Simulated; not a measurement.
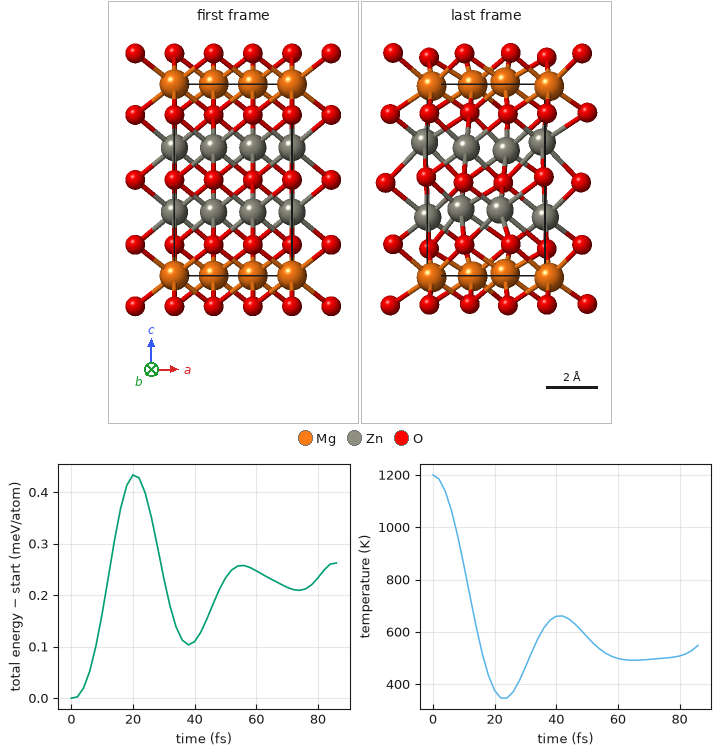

A Born-Oppenheimer molecular dynamics run of an 18-atom cell of MgZn₂O₃ (set up in P-3m1), 86 fs long. Style: ball-and-stick. Shown: the simulation cell, along the b axis. Bonds to atoms that aren't drawn are left out.

The calculation used an electronic-structure code, DFT PBE, scalar-relativistic, plane waves, PAW. Settings: plane-wave cutoff 420 eV; k-point mesh 3 × 3 × 2; Fermi-Dirac smearing 0.103 eV; volume 1.04 times that of the reference crystal; constant energy (NVE); velocities drawn for 1200 K; time step 2 fs.

Input
```yaml
crystal:
  lattice:
    - [0.0, -5.3568337182, 0.0]
    - [-4.6391540838, 2.6784168591, 0.0]
    - [0.0, 0.0, -7.5501074431]
  atoms:
    - { symbol: Mg, position: [0.6666666667, 0.3333333333, 0.0] }
    - { symbol: Mg, position: [0.3333333333, 0.6666666667, 0.0] }
    - { symbol: Mg, position: [0.0, 0.0, 0.0] }
    - { symbol: Zn, position: [0.3333333333, 0.3333333333, 0.331584] }
    - { symbol: Zn, position: [0.0, 0.6666666667, 0.331584] }
    - { symbol: Zn, position: [0.6666666667, 1.0, 0.331584] }
    - { symbol: Zn, position: [0.3333333333, 0.0, 0.668416] }
    - { symbol: Zn, position: [0.0, 0.3333333333, 0.668416] }
    - { symbol: Zn, position: [0.6666666667, 0.6666666667, 0.668416] }
    - { symbol: O, position: [0.3333333333, 0.3333333333, 0.8393] }
    - { symbol: O, position: [0.0, 0.6666666667, 0.8393] }
    - { symbol: O, position: [0.6666666667, 1.0, 0.8393] }
    - { symbol: O, position: [0.3333333333, 0.0, 0.1607] }
    - { symbol: O, position: [0.0, 0.3333333333, 0.1607] }
    - { symbol: O, position: [0.6666666667, 0.6666666667, 0.1607] }
    - { symbol: O, position: [0.6666666667, 0.3333333333, 0.5] }
    - { symbol: O, position: [0.3333333333, 0.6666666667, 0.5] }
    - { symbol: O, position: [0.0, 0.0, 0.5] }
basis:
  ecutwfc: 420
kpoints:
  mp_grid: { grid: [3, 3, 2], shift: [0.0, 0.0, 0.5] }
hamiltonian:
  xc: pbe
scf:
  occupations: { method: fermi_dirac, width: 0.1034 }
  lower_state_search: "off"
  convergence: { dr2_threshold: 1.0e-07 }
output:
  forces: true
  stress: true
md:
  timestep: 2.0
  n_steps: 43
  ensemble: nve
  temperature: 1200.0
  initial_velocities: maxwell_boltzmann
  seed: 89266
```

Command:
```bash
dft run input.yaml --threads 4 --pin off --max-ram 5120MiB --backend cpu --events-out ev --progress --plain --runs-dir out
```

Is this trajectory numerically sound?

The total energy stays between 0 and 0.43 meV per atom of its start. A straight-line fit has a slope that amounts to +0.062 meV per atom over 86 fs (under 0.1 % of the mean kinetic energy), and the ripple about it is 0.4 % of the kinetic energy's fluctuation. With a drift under 2 % and a ripple under 7 %, the integration is accurate. The mean temperature in the second half is 529 K (standard deviation 46 K). The first frame carries almost no forces, so kinetic energy first flows into potential energy: the temperature drops from 1200 to 347 K within 24 fs, and without a thermostat its mean stays below the start. The potential energy in the second half lies on average 82.1 meV per atom above the first frame. The mean pressure there is −1.5 GPa.

The run took roughly 5 core-minutes on a shared host.
